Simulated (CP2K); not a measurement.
# BN (slab): what the fields show

Input file:

```
&GLOBAL
  PROJECT bn_workfunction
  RUN_TYPE ENERGY_FORCE
  PRINT_LEVEL LOW
&END GLOBAL
&FORCE_EVAL
  METHOD QS
  &DFT
    BASIS_SET_FILE_NAME BASIS_MOLOPT_UZH
    POTENTIAL_FILE_NAME POTENTIAL_UZH
    &MGRID
      CUTOFF 450
      REL_CUTOFF 60
      NGRIDS 5
    &END MGRID
    &QS
      METHOD GPW
      EPS_DEFAULT 1.0E-10
    &END QS
    &KPOINTS
      SCHEME MONKHORST-PACK 12 12 1
      GAMMA_CENTERED T
      SYMMETRY T
      SYMMETRY_BACKEND SPGLIB
    &END KPOINTS
    &SCF
      SCF_GUESS ATOMIC
      EPS_SCF 1.0E-6
      MAX_SCF 100
      ADDED_MOS 18
      CHOLESKY OFF
      EPS_EIGVAL 1.0E-7
      &DIAGONALIZATION ON
        ALGORITHM STANDARD
      &END DIAGONALIZATION
      &MIXING ON
        METHOD BROYDEN_MIXING
        ALPHA 0.2
        BETA 1.5
        NBUFFER 8
      &END MIXING
      &SMEAR ON
        METHOD FERMI_DIRAC
        ELECTRONIC_TEMPERATURE [K] 580.226
      &END SMEAR
    &END SCF
    &XC
      &XC_FUNCTIONAL PBE
      &END XC_FUNCTIONAL
    &END XC
    &PRINT
      &KPOINTS ON
      &END KPOINTS
      &MULLIKEN ON
      &END MULLIKEN
      &MO ON
        ENERGIES T
        OCCUPATION_NUMBERS T
        &EACH
          QS_SCF 0
        &END EACH
        ADD_LAST NUMERIC
      &END MO
      &LOWDIN ON
      &END LOWDIN
      &HIRSHFELD ON
        SHAPE_FUNCTION DENSITY
      &END HIRSHFELD
      &E_DENSITY_CUBE ON
        STRIDE 1
      &END E_DENSITY_CUBE
      &V_HARTREE_CUBE ON
        STRIDE 1
      &END V_HARTREE_CUBE
      &ELF_CUBE ON
        STRIDE 1
      &END ELF_CUBE
    &END PRINT
  &END DFT
  &SUBSYS
    &CELL
      A 2.5099983704 0.0000000000 0.0000000000
      B -1.2549991852 2.1737223522 0.0000000000
      C 0.0000000000 0.0000000000 21.6900000000
      PERIODIC XYZ
    &END CELL
    &COORD
      B   0.0000000000 1.4491482347 7.5000000000
      N   0.0000000000 0.0000000000 7.5000000000
      B   0.0000000000 0.0000000000 10.8450000000
      N   1.2549991852 0.7245741175 10.8450000000
      B   0.0000000000 1.4491482347 14.1900000000
      N   0.0000000000 0.0000000000 14.1900000000
    &END COORD
    &KIND B
      BASIS_SET TZVP-MOLOPT-PBE-GTH-q3
      POTENTIAL GTH-PBE-q3
    &END KIND
    &KIND N
      BASIS_SET TZVP-MOLOPT-PBE-GTH-q5
      POTENTIAL GTH-PBE-q5
    &END KIND
    &PRINT
      &ATOMIC_COORDINATES ON
      &END ATOMIC_COORDINATES
      &CELL ON
      &END CELL
    &END PRINT
  &END SUBSYS
  &PRINT
    &FORCES ON
    &END FORCES
  &END PRINT
&END FORCE_EVAL
```

Launched as:

```sh
OMP_NUM_THREADS=1 mpirun -n 2 cp2k.psmp -i bn_workfunction.inp -o bn_workfunction.out
```

Method: Kohn-Sham DFT of a periodic cell, PBE, GTH-PBE with UZH-TZVP basis (CP2K 2026.2).

Core electrons are replaced by pseudopotentials, and the valence fields are smoothed inside the atomic spheres.

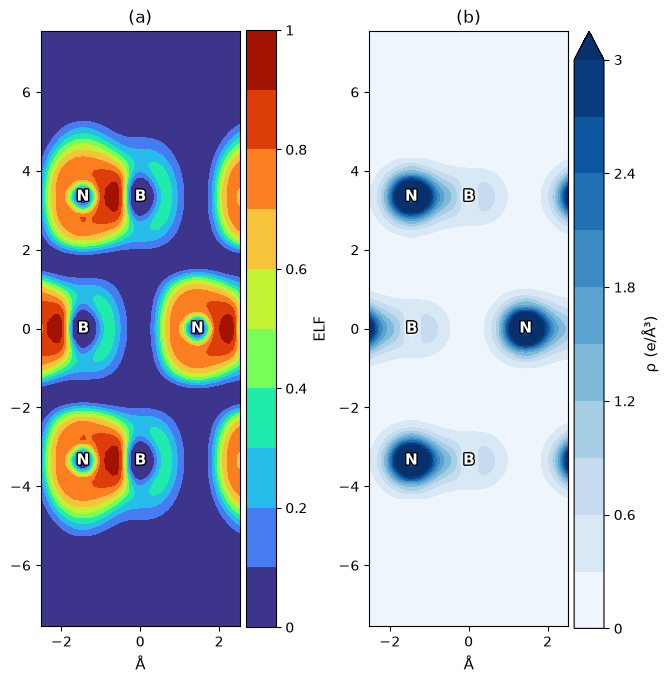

Figure 1. (a) ELF; (b) valence pseudo-density on the (110) plane of the calculation cell, a cut from vacuum to vacuum.

What do the fields say about this system?

Answer. The plane passes through B and N nuclei. B–N (1.45 Å): the density is about 1.8 e/Å³ at the midpoint; the ELF peaks at about 0.95 between the atoms: a polar covalent bond. The density dies away to nearly zero in the vacuum.

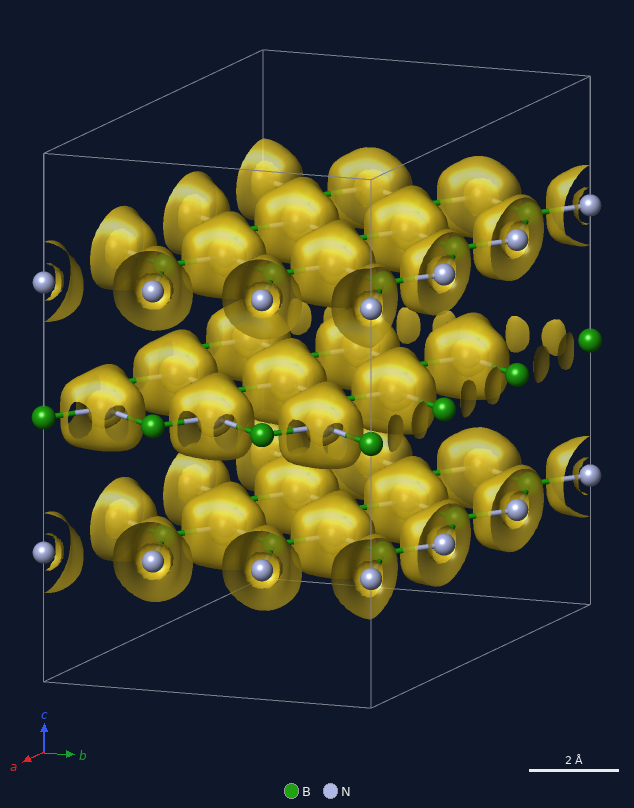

Figure 2. Isosurface of the electron localisation function at 0.7 (yellow), seen at an oblique angle. Core shells and regions of very low density are left out. Sticks mark near contacts.

Where are the electrons localised?

Answer. The surface consists of three regions on N in which the atom's valence shell and bonds are merged, counted in one cell of 6 atoms. Counts are for one cell; the picture repeats the cell along the surface.

Metal or insulator at this level of theory?

Answer. It is gapped, with a Kohn–Sham gap of 4.4 eV on the k-point mesh (the band edges may lie off the mesh, which would make the gap smaller).

Timing: the CP2K run behind this took 56 s (wall time) on 2 MPI ranks of Arm Neoverse V2. The host was shared, so the time is rough.
